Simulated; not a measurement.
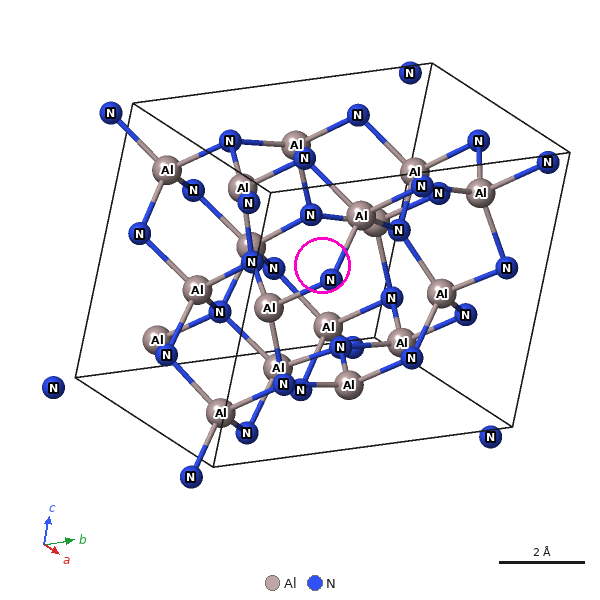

The figure gives a ball-and-stick picture of the atoms, viewed from a general direction. The edges of the supercell are marked. The host is AlN, in a cell of 36 sites, and the cell carries a charge of -3. A ring marks the defect's site.

How does this supercell depart from the perfect host?

Answer. An aluminium vacancy. Around the empty site lie four N at about 2.1 to 2.3 Å.

Results below were computed with DFT PBE, scalar-relativistic, plane waves, PAW; the settings were a kinetic-energy cutoff of 420 eV, a 2×2×2 sampling of the Brillouin zone, Gaussian smearing of 0.02 eV, collinear spins.

Is the defect spin-polarised?

Answer. No net moment in this solution.

The atoms were relaxed in the host's cell with DFT PBE, scalar-relativistic, plane waves, PAW.

Timing: the PBE relaxation behind this (35 atoms in its input) took 89 s of wall time on 8 threads of Arm Neoverse N1, with a peak memory of 1.7 GiB. The machine was shared, and the program was a development build.
